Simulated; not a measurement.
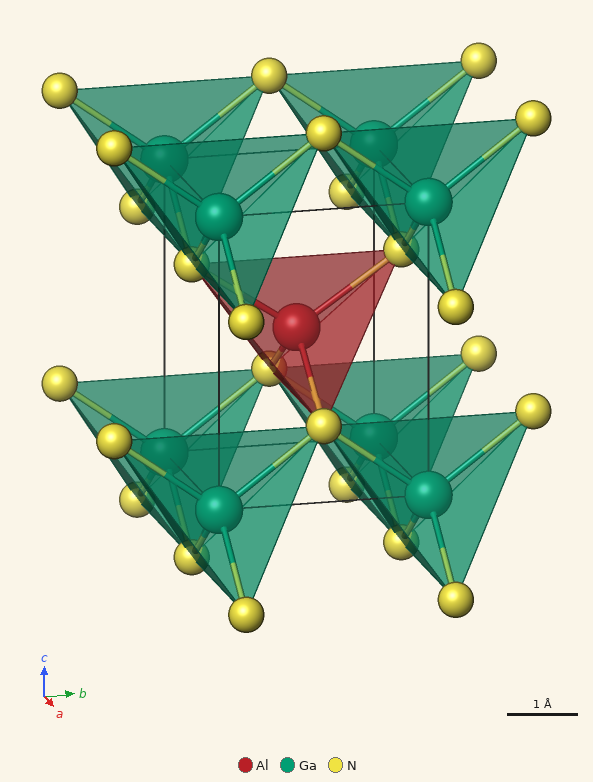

**Figure 1.** The input geometry (polyhedral view of the cell of the calculation, seen slightly off an axis; polyhedra are completed across the faces of the cell).

**Single-point calculation, with input and output: AlGaN₂**

- system: AlGaN₂ (P-4m2, 4 atoms in the cell)
- method: DFT, LDA, plane waves, PAW, no spin polarisation

The structure derives from a Materials Project entry. Some settings of this run were made unusual or wrong on purpose.

### Input
```yaml
crystal:
  lattice:
    - [3.1009372611, 0.0, 0.0]
    - [0.0, 3.1009372611, 0.0]
    - [0.0, 0.0, 4.362923496]
  atoms:
    - { symbol: Al, position: [0.5, 0.5, 0.5] }
    - { symbol: Ga, position: [0.0, 0.0, 0.0] }
    - { symbol: "N", position: [0.5, 0.0, 0.740001965] }
    - { symbol: "N", position: [0.0, 0.5, 0.259998035] }
basis:
  ecutwfc: 420
kpoints:
  mp_grid: { grid: [8, 7, 7] }
hamiltonian:
  xc: lda
scf:
  occupations: { method: fixed }
  max_iter: 60
output:
  forces: true
  eigenvalues: true
  stress: true
```

Launched with:
```bash
dft run input.yaml --threads 1 --pin off --max-ram 3072MiB --backend cpu --events-out ev --progress --plain --runs-dir out
```

### What the program printed
```
Warning: crystal.symmetry: narrowed to the stabiliser of the k-point mesh — unitary ops 8 → 4; excluded 4 operations that carry a point of the 8×7×7 mesh (shift [0, 0, 0]) off the mesh (the run samples exactly the mesh kpoints.mp_grid names, as under crystal.symmetry.detect: false, and its converged state has the mesh's symmetry, not the crystal's; ε∞, the Born charges and the force constants of a linear response (`dielectric:` by the response, `phonons.method: dfpt`) are averaged over those of the crystal's operations that the state keeps within a tolerance, where `mesh_tensors`, `unaveraged_element` or `gamma_mean_max_change_ev_ang2` stands beside them; a row that `dielectric.field_direction` solves alone is averaged likewise, with nothing beside; a Γ-centred mesh of equal divisions is mapped onto itself by every operation and keeps the whole group, as does a half-shifted one under kpoints.further_shifts: images)
Engine: dft, x86_64-unknown-linux-gnu
Pseudopotentials: kind: paw
Pseudopotential: Al, paw, valence charge 3, recommended cutoff 420 eV (normal), Al.paw
Pseudopotential: Ga, paw, valence charge 13, recommended cutoff 420 eV (normal), Ga.paw
Pseudopotential: N, paw, valence charge 5, recommended cutoff 420 eV (normal), N.paw
Functional definition: SPW92
  exchange = slater_x
  correlation = pw_c
Crystal: 4 atoms, lattice volume = 41.953 Å³
Basis set: ecut = 420 eV, 823 PW (Γ)
Bands: 17, of which v1, the nominal top of the filled ones, is band 13 counted from 1 (12 counted from 0)
Symmetry: 4 space group operations
k-points: 80 of 392 (time reversal used)
Non-local potential: Al, projectors of the file, l = 0: 2, l = 1: 2, l = 2: 1
Non-local potential: Ga, projectors of the file, l = 0: 2, l = 1: 2, l = 2: 3, l = 3: 1
Non-local potential: N, projectors of the file, l = 0: 2, l = 1: 2, l = 2: 1
PAW form: soft (Blöchl's): semilocal exchange-correlation on the pseudo side does not see the compensation charge
PAW frozen core: Al, regenerated for the run's functional, and the local potential with it (the file was generated under x = pbe(κ = 0.804, μ = 0.2195149727645171), c = pbe(β = 0.06672455060314922))
PAW frozen core: Ga, regenerated for the run's functional, and the local potential with it (the file was generated under x = pbe(κ = 0.804, μ = 0.2195149727645171), c = pbe(β = 0.06672455060314922))
PAW frozen core: N, regenerated for the run's functional, and the local potential with it (the file was generated under x = pbe(κ = 0.804, μ = 0.2195149727645171), c = pbe(β = 0.06672455060314922))
PAW one-centre angular grid: Al, 110 points (default); XC on 64 Gauss nodes
PAW one-centre angular grid: Ga, 590 points (default); XC on 64 Gauss nodes
PAW one-centre angular grid: N, 110 points (default); XC on 64 Gauss nodes
Initial density: superposition of atomic densities (neutral atoms: chi_scale 0, normalization atom), corrected by the library's trained network
Initial wavefunctions: pseudopotential atomic-orbital guess
Functional: x = slater, c = lda
SCF iter   1: F=—  HF=-4971.902130 eV  |F-HF|=—  |Δ(HF+E_count)|=         —  Δρ=1.13e-2  dr2=5.23e-2  ethr=1.77e-3  ⟨swp⟩=4.9  Hψ=5949  notcnv=0  defer=138
preconditioner: auto → none  [insulator: Δε(μ)=3.075 eV  Ē_g=15.828 eV  n_scr=14 (ndim 8)  ℏωp=29.2 eV  f_vac=0.000  ε∞_Penn≈4.4]
SCF iter   2: F=—  HF=-4971.888768 eV  |F-HF|=—  |Δ(HF+E_count)|=   1.34e-2  Δρ=5.49e-3  dr2=7.84e-3  ethr=2.01e-4  ⟨swp⟩=2.2  Hψ=2637  notcnv=0  defer=160
SCF iter   3: F=—  HF=-4971.886276 eV  |F-HF|=—  |Δ(HF+E_count)|=   2.49e-3  Δρ=1.61e-3  dr2=4.37e-4  ethr=3.02e-5  ⟨swp⟩=2.0  Hψ=2003  notcnv=0  defer=160
SCF iter   4: F=—  HF=-4971.886104 eV  |F-HF|=—  |Δ(HF+E_count)|=   1.72e-4  Δρ=4.86e-4  dr2=3.71e-5  ethr=1.68e-6  ⟨swp⟩=2.3  Hψ=2377  notcnv=0  defer=159
SCF iter   5: F=—  HF=-4971.886080 eV  |F-HF|=—  |Δ(HF+E_count)|=   2.39e-5  Δρ=4.51e-5  dr2=4.59e-7  ethr=1.43e-7  ⟨swp⟩=2.1  Hψ=2348  notcnv=0  defer=2
SCF iter   6: F=-4971.886080 eV  HF=-4971.886080 eV  |F-HF|=1.90e-8  |Δ(HF+E_count)|=   8.41e-8  Δρ=1.44e-5  dr2=6.27e-8  ethr=3.85e-10  ⟨swp⟩=6.0  Hψ=7174  notcnv=0
SCF 1 converged in 6 iterations: F = -4971.886080 eV  dr2 = 6.27e-8
  greatest PAW one-centre occupation: 0.996 electrons in one spin orbital (limit 2), on the Ga atom at site 1 (counted from 0), in its partial waves of l = 2
SCF converged after 6 iterations
Free energy (F): -4971.886080 eV
Harris-Foulkes:  -4971.886080 eV  (|F-HF|=1.90e-8)
Internal energy: -4971.886080 eV  (E = F + TS)
E sigma→0 (E₀):  -4971.886080 eV
Fermi energy:    8.606495 eV
--- Per-component energies (eV) ---
  E_band       = 4.443239
  E_kinetic    = 408.775447
  E_local      = -2443.394340  (includes V_loc(G=0)·N_el)
  E_nonlocal   = 535.611458
  E_hartree    = 1106.025772
  E_xc         = -229.416240
  E_vxc        = -243.032499  (∫ρ·V_xc dr)
  E_paw        = -2597.218754  (= ΣΔE_a)
  E_vpaw       = -465.574948  (= ΣTr[D̂ρ^β])
  E_aug_tail   = -0.000035  (compensation charges beyond the density's cutoff)
  E_ewald      = -1754.213672
  E_core_change = 1.944285  (= ΣΔE_core)
  E_smearing   = -0.000000  (= −TS)
  E_closure    = 0.000000  (closes the sum)
  Σ components = -4971.886080   (vs F -4971.886080, Δ=0.00e0)
--- Forces (eV/Å), atoms counted from 1 ---
  atom   1  Al     0.00000000     0.00000000     0.00009830
  atom   2  Ga     0.00000000     0.00000000     0.00010275
  atom   3  N      0.00000000     0.00000000    -0.00051199
  atom   4  N      0.00000000     0.00000000     0.00033070
  max |Σ_I F_I| component: 1.98e-5 eV/Å
--- Stress (GPa, compression-positive) ---
        2.995540       0.000000       0.000000
        0.000000       2.996282       0.000000
        0.000000       0.000000       2.986589
  P = ⅓ Tr σ = 2.9928 GPa (29.928 kbar)
--- Band table (eV; the first three rows and the last of 80) ---
  k-point 0: bands = ["-7.0505", "-5.5802", "-4.5225", "-4.5225", "-4.4758", "-4.2905", "-2.9939", "2.8929", "6.1671", "6.1671", "8.3742", "8.6064", "8.6065", "11.7675", "12.1250", "16.2654", "20.0170"]
  k-point 1: bands = ["-6.9567", "-5.6018", "-4.5241", "-4.5241", "-4.4726", "-4.2905", "-3.2160", "3.1716", "6.2601", "6.2601", "7.9500", "8.4664", "8.4665", "12.0749", "12.5453", "16.3817", "19.6569"]
  k-point 2: bands = ["-6.6952", "-5.6850", "-4.5277", "-4.5277", "-4.4610", "-4.2904", "-3.6987", "3.8468", "6.5238", "6.5238", "7.0771", "8.1016", "8.1018", "12.8429", "13.4234", "16.6770", "18.6787"]
  k-point 79: bands = ["-5.5807", "-5.5625", "-4.5168", "-4.3548", "-4.3236", "-2.7848", "-2.7458", "3.0600", "3.9732", "4.4438", "4.9907", "5.6205", "5.7953", "14.6405", "14.6820", "17.4979", "19.0547"]
```

### Outcome

| quantity | value |
| --- | --- |
| outcome | converged |
| space group (tolerance 0.01 Å) | P-4m2 (115) |
| electrons treated | 26 |
| free energy | −4971.8861 eV |
| Fermi energy | 8.606 eV |
| gap on the k-point mesh | 3.16 eV |
| pressure | 2.99 GPa |
| largest force (length of the vector) | 0.001 eV/Å |
| hardware | 1 thread of Intel Xeon (Sapphire Rapids), 32 GiB of memory available, shared host |
| wall time | 3.4 s |
| peak memory | 0.4 GiB |

This input holds a deliberate fault: a mesh that breaks the symmetry (`kpoints.mp_grid.grid`). It hardly changed the energy here: the run converged to that of the sound run within 1 meV per atom. The program warns: the k-point mesh lowers the symmetry that the run can use.
